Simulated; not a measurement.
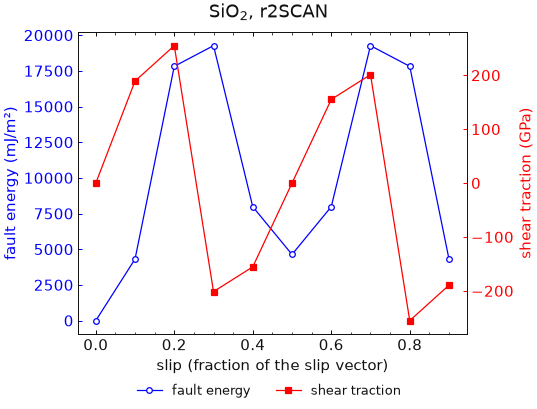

Plotted: fault energy and shear traction against slip for SiO₂, space group P6_422 (No. 181).

Structure:
```xyz
18
Lattice="-5.0597 0.0000 0.0000 -2.5298 -4.3818 0.0000 0.0000 0.0000 11.0822" Properties=species:S:1:pos:R:3 pbc="T T T"
Si   -3.7948   -2.1909    8.7734
Si   -3.7948   -2.1909    3.2323
Si   -1.2649   -2.1909   10.6204
Si   -1.2649   -2.1909    5.0793
Si   -2.5298    0.0000    6.9264
Si   -2.5298    0.0000    1.3853
O    -1.5805   -0.9125    0.4618
O    -1.5805   -0.9125    6.0028
O    -5.0597   -1.8250    9.6969
O    -5.0597   -1.8250    4.1558
O    -4.1104   -3.4693    7.8499
O    -4.1104   -3.4693    2.3088
O    -6.0090   -3.4693    0.4618
O    -6.0090   -3.4693    6.0028
O    -2.5298   -2.5568    9.6969
O    -2.5298   -2.5568    4.1558
O    -3.4792   -0.9125    7.8499
O    -3.4792   -0.9125    2.3088
```

Computed with an electronic-structure code: rigid slide of a crystal across a plane by tilting cell vector c, one fault a cell, unrelaxed, by plane-wave density functional theory with PAW datasets, free energies less that of the undisturbed cell; scalar-relativistic. Level: r2SCAN, no spin polarisation.

```tsv
setting	value
wave cutoff	500 eV
k mesh	5×5×2
occupations	Gaussian
smearing width	0.05 eV
k shift	(0, 0, 0) (mesh steps)
start	relaxed
height of the cut	0 (fraction of cell vector c)
slip vector	(1, -1) (multiples of cell vectors a and b)
```

The points at slip 0.6, 0.7, 0.8 and 0.9 follow from computed ones by symmetry.

Question: How high is the barrier to slip, and is there a metastable fault?

Answer: The highest fault energy among the points, a lower bound to the barrier to rigid slip along this vector, is 19300 mJ/m² at slip 0.3; a local minimum of 4630 mJ/m² at slip 0.5 lies on this line, which needn't make it a metastable fault.

Question: Read off the course of the shear traction.

Answer: It goes from 0 GPa at slip 0.0 to −189 GPa at 0.9, not monotonically, with a high of 255 GPa at 0.2 and a low of −255 GPa at 0.8.

Question: What does the calculation give for the spacing at cut?

Answer: 0.924 Å.

Keep in mind: atoms far too close at some points of the scan; odd k mesh can miss points on the zone edge.

Timing: 6 of the runs behind this (r2SCAN single point; inputs of 18 atoms) took 12 to 40 s of wall time each (median 27 s), on 2 threads of virtual AMD Turin (Zen 5). Launch command: `dft run input.yaml --threads 2 --pin off --max-ram 5120MiB --backend cpu --events-out ev --progress --plain --runs-dir out`. The hosts were shared with other jobs. The program was a development build.
